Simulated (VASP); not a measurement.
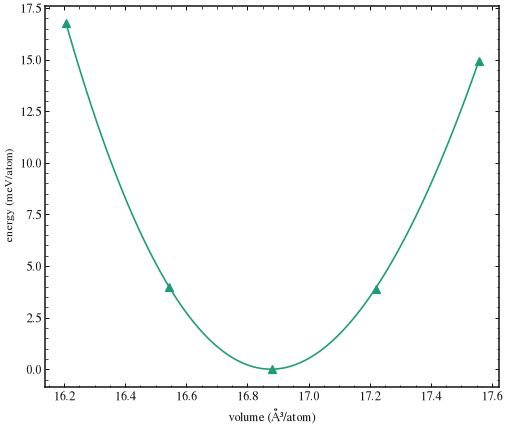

The figure shows the energy against volume.

How it was computed, with VASP 6.6.1: plane-wave DFT, no spin polarisation; energies at scaled volumes of the given cell, shape and fractions fixed, counted from the fit's minimum, third-order Birch-Murnaghan fit. Level: LDA.

> For which of these solids was it computed?
A. Bi₂TeSe₂, R-3m (No. 166)
B. NbAs, I4_1md (No. 109)
C. TiC, Fm-3m (No. 225)

B, NbAs: energy from 0.00 meV/atom to 16.78 meV/atom, V0 16.88 Å³/atom, B0 187 GPa. The others give: Bi₂TeSe₂, energy from 0.00 meV/atom to 10.19 meV/atom, V0 28.92 Å³/atom, B0 64.9 GPa; TiC, energy from 0.01 meV/atom to 15.24 meV/atom, V0 9.698 Å³/atom, B0 280 GPa.

For Bi₂TeSe₂, limits of the calculation: spin-orbit coupling left out, heavy elements; the atomic fractions, and in a volume scan the shape, are frozen while scaling, which makes layered, chain and framework solids too stiff.

For NbAs, limits of the calculation: the atomic fractions, and in a volume scan the shape, are frozen while scaling, which makes layered, chain and framework solids too stiff.

Timing: 18 timed runs behind this (LDA equation of state; inputs of 2 to 5 atoms) needed 7.8 s to 24 min of wall time each (median 3.4 min), on 1 to 2 MPI ranks of Intel Xeon 6975P-C (Granite Rapids) or Intel Xeon Platinum 8259CL (Skylake/Cascade Lake). Launch command of the longest: `mpirun -np 2 vasp_std > vasp.out`. The hosts were shared, so the times are rough.
